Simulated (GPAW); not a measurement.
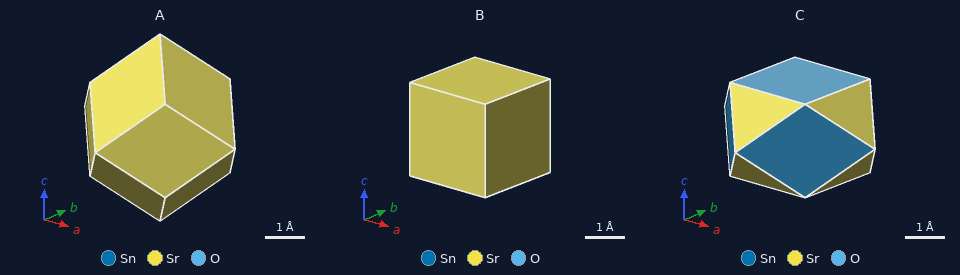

Computed Voronoi cells of the 3 sites of this structure, drawn to one scale and in one orientation; each face has the colour of the neighbour behind it.

Sr3SnO, space group Pm-3m (No. 221), a = 5.120 Å, b = 5.120 Å, c = 5.120 Å, α = 90.00°, β = 90.00°, γ = 90.00°

```
site  Wyckoff       x       y       z
  Sn       1a  0.0000  0.0000  0.0000
  Sr       3c  0.5000  0.5000  0.0000
   O       1b  0.5000  0.5000  0.5000
```

Origin: an entry of the Crystallography Open Database, as set up for an electronic-structure calculation.

> Which cell belongs to which site?

A is Sn (12 faces above 1 % of the solid angle, 33.6 Å³, facing only Sr); B is O (6 faces above 1 % of the solid angle, 16.8 Å³, facing only Sr); C is Sr (14 faces above 1 % of the solid angle, 28.0 Å³, facing Sr 33 %, O 33 %, Sn 33 %).

The PBE single point behind this (5 atoms in its input) took 61 s of wall time on one thread of Arm Neoverse V1. The host was shared with other jobs, which can slow a run.
